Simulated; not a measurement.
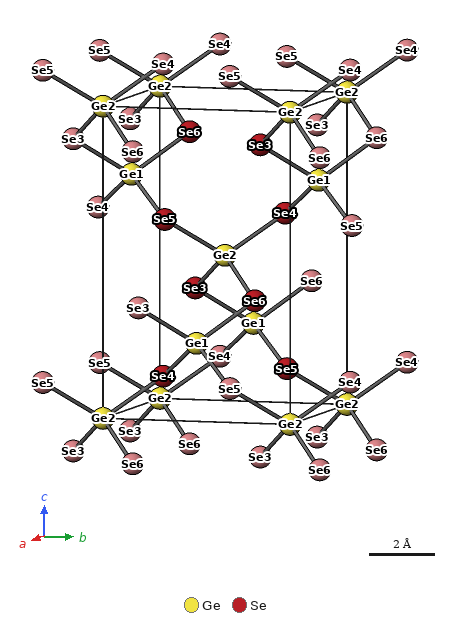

**Figure 1.** The structure as given in the input (ball-and-stick view of the cell 2 times as large as that of the calculation, set on its symmetry axes, seen slightly off an axis; neighbours outside the cell are drawn fainter; atoms are numbered from 1 in the order of the input). An atom can appear more than once, as a periodic image. Near neighbours in the periodic cell (some may lie outside the picture): Ge has 4 Se at 2.40 Å; Se has 2 Ge at 2.40 Å.

**Two runs on GeSe₂**

System: GeSe₂ (6 atoms in the cell).
Method of the first run: DFT, PBEsol, plane waves, PAW, no spin polarisation.

The structure derives from a Materials Project entry. The geometry comes from this level: PBE. Text and figures count atoms from 1; the logs count them from 0 in places.

The input, the first run:
```yaml
crystal:
  lattice:
    - [-3.0212123797, 3.0212123797, 4.8514232825]
    - [3.0212123797, -3.0212123797, 4.8514232825]
    - [3.0212123797, 3.0212123797, -4.8514232825]
  atoms:
    - { symbol: Ge, position: [0.75, 0.25, 0.5] }
    - { symbol: Ge, position: [0.0, 0.0, 0.0] }
    - { symbol: Se, position: [0.6400251699, 0.625, 0.5150251699] }
    - { symbol: Se, position: [0.375, 0.8900251699, 0.0150251699] }
    - { symbol: Se, position: [0.875, 0.3599748301, 0.9849748301] }
    - { symbol: Se, position: [0.1099748301, 0.125, 0.4849748301] }
kpoints:
  mp_grid: { grid: [6, 6, 6] }
hamiltonian:
  xc: pbesol
scf:
  occupations: { method: fermi_dirac, width: 0.02 }
relax:
  f_tol: 0.005
  cell: {}
output:
  write_density: true
  write_potential: true
  elf: true
  volumetric_format: npy
```

Launched with:
```bash
dft run input.yaml --threads 4 --pin off --max-ram 5529MiB --backend cpu --events-out ev --progress --plain --runs-dir out
```

Hardware: 4 threads of Arm Neoverse N1, 98 GiB of memory available, shared host.

Output, shortened to warnings, some set-up lines, iterations and results (the first run):
```
Basis set: ecut = 420 eV, 3441 PW (Γ), exchange–correlation on 90×90×90 points (8 copies of the dense FFT grid, shifted against one another)
Symmetry: 8 space group operations
k-points: 30 of 216 (time reversal used)
Initial density: superposition of atomic densities (neutral atoms: chi_scale 0, normalization atom), corrected by the library's trained network
[...]
SCF iter   1: F=—  HF=-30205.079932 eV  |F-HF|=—  |Δ(HF+E_count)|=         —  Δρ=2.40e-3  dr2=1.56e-2  ethr=1.77e-3  ⟨swp⟩=6.1  Hψ=6205  notcnv=0
SCF iter   2: F=—  HF=-30205.074967 eV  |F-HF|=—  |Δ(HF+E_count)|=   4.97e-3  Δρ=1.22e-3  dr2=2.65e-3  ethr=1.70e-5  ⟨swp⟩=3.0  Hψ=3543  notcnv=0  defer=90
SCF iter   3: F=—  HF=-30205.075315 eV  |F-HF|=—  |Δ(HF+E_count)|=   3.49e-4  Δρ=4.49e-4  dr2=4.55e-4  ethr=2.88e-6  ⟨swp⟩=2.0  Hψ=2575  notcnv=0  defer=90
SCF iter   4: F=—  HF=-30205.075471 eV  |F-HF|=—  |Δ(HF+E_count)|=   1.56e-4  Δρ=1.94e-4  dr2=9.97e-5  ethr=4.94e-7  ⟨swp⟩=2.0  Hψ=2370  notcnv=0  defer=90
SCF iter   5: F=—  HF=-30205.075588 eV  |F-HF|=—  |Δ(HF+E_count)|=   1.17e-4  Δρ=5.55e-5  dr2=6.70e-6  ethr=1.08e-7  ⟨swp⟩=2.0  Hψ=2370  notcnv=0  defer=90
[... 47 lines ...]
SCF iter   4: F=—  HF=-30205.157310 eV  |F-HF|=—  |Δ(HF+E_count)|=  4.33e-10  Δρ=2.05e-6  dr2=4.21e-9  ethr=1.08e-10  ⟨swp⟩=2.0  Hψ=2460  notcnv=0
SCF iter   5: F=—  HF=-30205.157310 eV  |F-HF|=—  |Δ(HF+E_count)|=   2.54e-9  Δρ=6.87e-7  dr2=3.72e-10  ethr=4.57e-12  ⟨swp⟩=2.0  Hψ=3060  notcnv=0
SCF iter   6: F=-30205.157310 eV  HF=-30205.157310 eV  |F-HF|=1.46e-11  |Δ(HF+E_count)|=  4.87e-10  Δρ=9.19e-8  dr2=4.11e-12  ethr=1.00e-12  ⟨swp⟩=5.9  Hψ=7476  notcnv=0
SCF 7 converged in 6 iterations: F = -30205.157310 eV  dr2 = 4.11e-12
relax step   7: F+E_penalty+E_count = -30205.15731015 eV  Δ(F+E_penalty+E_count) = +1.762e-3 eV  max|allowed force component| = 2.627e-3 eV/Å  Δτ_max = 0.0000 Å  P = -0.008 …
basis re-selected at this cell: Δ(F+E_penalty+E_count) = +1.762e-3 eV, ΔP = +0.000 GPa vs the last step (what re-selecting the basis moved, of the pressure what is left beyond the Pulay correction that the steps carried, after the strain that the cell walked since its last selection, with what the …
SCF converged after 6 iterations
Free energy (F): -30205.157310 eV
Harris-Foulkes:  -30205.157310 eV  (|F-HF|=1.46e-11)
Internal energy: -30205.157310 eV  (E = F + TS)
E sigma→0 (E₀):  -30205.157310 eV
Fermi energy:    6.779795 eV
--- Per-component energies (eV) ---
  E_band       = -2000.128115
  E_kinetic    = 693.894755
  E_local      = -15937.684225  (includes V_loc(G=0)·N_el)
  E_nonlocal   = -1527.266934
  E_hartree    = 7524.331570
  E_xc         = -560.975929
  E_vxc        = -518.748837  (∫ρ·V_xc dr)
  E_paw        = -11431.750196  (= ΣΔE_a)
  E_vpaw       = 241.015750  (= ΣTr[D̂ρ^β])
  E_aug_tail   = -0.001799  (compensation charges beyond the density's cutoff)
  E_ewald      = -8971.574226
  E_core_change = 5.869674  (= ΣΔE_core)
  E_smearing   = -0.000000  (= −TS)
  E_closure    = -0.000000  (closes the sum)
  Σ components = -30205.157310   (vs F -30205.157310, Δ=0.00e0)
--- Forces (eV/Å), atoms counted from 1 ---
  atom   1  Ge     0.00000000    -0.00000000     0.00000000
  atom   2  Ge     0.00000000    -0.00000000    -0.00000000
  atom   3  Se     0.00000000     0.00262709    -0.00000000
  atom   4  Se     0.00262709     0.00000000    -0.00000000
  atom   5  Se    -0.00262709     0.00000000     0.00000000
  atom   6  Se     0.00000000    -0.00262709     0.00000000
  max |Σ_I F_I| component: 4.47e-17 eV/Å
--- Stress (GPa, compression-positive) ---
       -0.012112       0.000000       0.000000
        0.000000      -0.012112       0.000000
       -0.000000      -0.000000      -0.000461
  P = ⅓ Tr σ = -0.0082 GPa (-0.082 kbar)
--- Relaxed structure (6 steps of the walk, 6 accepted, 1 SCFs on fresh bases) ---
  F+E_penalty+E_count = -30205.15731015 eV   max|allowed force component| = 2.627e-3 eV/Å   (the final SCF, on the basis selected at the relaxed cell)
  cell:  # Å, volume = 161.0119 Å³
    - [-2.8958355893230845, 2.8958355893230845, 4.800098989352074]
    - [2.8958355893230845, -2.8958355893230845, 4.800098989352074]
    - [2.8958355893230845, 2.8958355893230845, -4.800098989352074]
  atoms:
[...]
```

The input of the second run differs as follows (lines with − go, lines with + come):
```diff
-  xc: pbesol
+  xc: r2scan
```

What does this change do to the results?

The total energies belong to different methods, so their difference says nothing on which is more stable or more accurate. The gap on the mesh goes from 1.34 to 2.01 eV. The volume per atom goes from 26.84 to 28.22 Å³. The functional changes from PBEsol to r2SCAN. The SCF takes 25 iterations over all geometry steps against 43. The default cutoff goes from 420 to 500 eV with the change.

Output, shortened to warnings, some set-up lines, iterations and results (the second run):
```
Basis set: ecut = 500 eV, 4513 PW (Γ), exchange–correlation on 192×192×192 points (64 copies of the dense FFT grid, shifted against one another)
Symmetry: 8 space group operations
k-points: 30 of 216 (time reversal used)
Initial density: superposition of atomic densities (neutral atoms: chi_scale 0, normalization atom), corrected by the library's trained network
[...]
SCF iter   1: F=—  HF=-30520.133497 eV  |F-HF|=—  |Δ(HF+E_count)|=         —  Δρ=4.25e-3  dr2=2.57e-2  dr2_τ=1.52e-2  ethr=1.77e-3  ⟨swp⟩=6.0  Hψ=6215  notcnv=0
SCF iter   2: F=—  HF=-30520.144477 eV  |F-HF|=—  |Δ(HF+E_count)|=   1.10e-2  Δρ=1.82e-3  dr2=6.09e-3  dr2_τ=1.12e-4  ethr=2.80e-5  ⟨swp⟩=2.4  Hψ=3560  notcnv=0  defer=92
SCF iter   3: F=—  HF=-30520.144389 eV  |F-HF|=—  |Δ(HF+E_count)|=   8.78e-5  Δρ=7.62e-4  dr2=7.55e-4  dr2_τ=9.75e-6  ethr=6.62e-6  ⟨swp⟩=2.0  Hψ=2103  notcnv=0  defer=92
SCF iter   4: F=—  HF=-30520.144494 eV  |F-HF|=—  |Δ(HF+E_count)|=   1.05e-4  Δρ=1.59e-4  dr2=4.03e-5  dr2_τ=6.82e-7  ethr=8.21e-7  ⟨swp⟩=2.0  Hψ=2368  notcnv=0  defer=92
SCF iter   5: F=—  HF=-30520.144472 eV  |F-HF|=—  |Δ(HF+E_count)|=   2.17e-5  Δρ=3.76e-5  dr2=3.04e-6  dr2_τ=9.70e-8  ethr=4.38e-8  ⟨swp⟩=2.3  Hψ=2528  notcnv=0  defer=92
[... 23 lines ...]
SCF iter   4: F=—  HF=-30520.190383 eV  |F-HF|=—  |Δ(HF+E_count)|=   1.35e-8  Δρ=7.40e-7  dr2=4.67e-10  dr2_τ=2.90e-11  ethr=1.37e-11  ⟨swp⟩=2.0  Hψ=2460  notcnv=0
SCF iter   5: F=—  HF=-30520.190383 eV  |F-HF|=—  |Δ(HF+E_count)|=  1.56e-10  Δρ=1.90e-7  dr2=4.53e-11  dr2_τ=1.62e-12  ethr=1.00e-12  ⟨swp⟩=4.0  Hψ=7962  notcnv=0
SCF iter   6: F=-30520.190383 eV  HF=-30520.190383 eV  |F-HF|=1.46e-11  |Δ(HF+E_count)|=  1.82e-11  Δρ=5.82e-8  dr2=4.82e-12  dr2_τ=1.12e-13  ethr=1.00e-12  ⟨swp⟩=5.3  …
SCF 4 converged in 6 iterations: F = -30520.190383 eV  dr2 = 4.82e-12
relax step   4: F+E_penalty+E_count = -30520.19038283 eV  Δ(F+E_penalty+E_count) = +7.618e-4 eV  max|allowed force component| = 4.849e-3 eV/Å  Δτ_max = 0.0000 Å  P = -0.003 …
basis re-selected at this cell: Δ(F+E_penalty+E_count) = +7.618e-4 eV, ΔP = -0.004 GPa vs the last step (what re-selecting the basis moved, of the pressure what is left beyond the Pulay correction that the steps carried, after the strain that the cell walked since its last selection, with what the …
SCF converged after 6 iterations
Free energy (F): -30520.190383 eV
Harris-Foulkes:  -30520.190383 eV  (|F-HF|=1.46e-11)
Internal energy: -30520.190383 eV  (E = F + TS)
E sigma→0 (E₀):  -30520.190383 eV
Fermi energy:    6.147809 eV
--- Per-component energies (eV) ---
  E_band       = -2120.713394
  E_kinetic    = 692.801707
  E_local      = -16474.740456  (includes V_loc(G=0)·N_el)
  E_nonlocal   = -1537.927861
  E_hartree    = 7777.342451
  E_xc         = -528.913824
  E_vxc        = -555.922944  (∫ρ·V_xc dr)
  E_paw        = -11771.075612  (= ΣΔE_a)
  E_vpaw       = 171.661936  (= ΣTr[D̂ρ^β])
  E_aug_tail   = -0.000790  (compensation charges beyond the density's cutoff)
  E_vtau       = 28.730135  (kinetic-family band-sum trace: ∫τ·v_τ [+ j·A + Jᵃ·Aᵃ] dr)
  E_ewald      = -8668.445387
  E_core_change = -9.230613  (= ΣΔE_core)
  E_smearing   = -0.000000  (= −TS)
  E_closure    = 0.000000  (closes the sum)
  Σ components = -30520.190383   (vs F -30520.190383, Δ=0.00e0)
--- Forces (eV/Å), atoms counted from 1 ---
  atom   1  Ge     0.00000000    -0.00000000     0.00000000
  atom   2  Ge     0.00000000     0.00000000     0.00000000
  atom   3  Se     0.00000000    -0.00484862     0.00000000
  atom   4  Se    -0.00484862     0.00000000     0.00000000
  atom   5  Se     0.00484862     0.00000000    -0.00000000
  atom   6  Se     0.00000000     0.00484862    -0.00000000
  max |Σ_I F_I| component: 3.82e-17 eV/Å
--- Stress (GPa, compression-positive) ---
        0.004733      -0.000000       0.000000
       -0.000000       0.004733       0.000000
        0.000000       0.000000      -0.018365
  P = ⅓ Tr σ = -0.0030 GPa (-0.030 kbar)
--- Relaxed structure (3 steps of the walk, 3 accepted, 1 SCFs on fresh bases) ---
  F+E_penalty+E_count = -30520.19038283 eV   max|allowed force component| = 4.849e-3 eV/Å   (the final SCF, on the basis selected at the relaxed cell)
  cell:  # Å, volume = 169.3340 Å³
    - [-2.9790478154431197, 2.9790478154431197, 4.77011827483553]
    - [2.9790478154431197, -2.9790478154431197, 4.77011827483553]
[...]
```

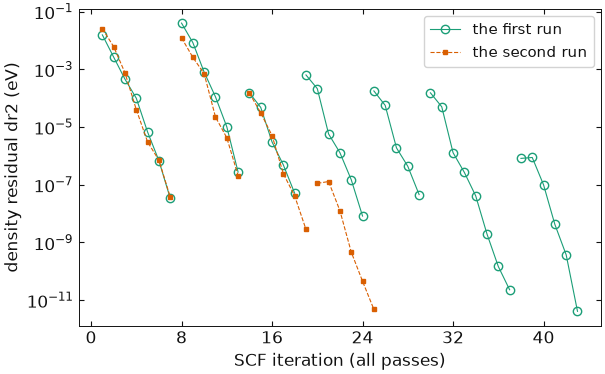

**Figure 2.** Convergence of the two runs: density residual dr2 against the SCF iteration. A break in a curve parts two SCF passes. The first run takes 43 iterations in all, and the second run takes 25.

The two runs side by side:

| quantity | the first run | the second run |
| --- | --- | --- |
| outcome | converged | converged |
| free energy per atom (eV) | −5034.1929 | −5086.6984 |
| gap on the mesh (eV) | 1.34 | 2.01 |
| pressure (GPa) | −0.01 | 0.00 |
| volume per atom (Å³) | 26.84 | 28.22 |
| largest force (eV/Å) | 0.003 | 0.005 |
| SCF iterations | 43 | 25 |
| irreducible k-points | 30 | 30 |
| wall time (shared host) | 74 s | 90 s |
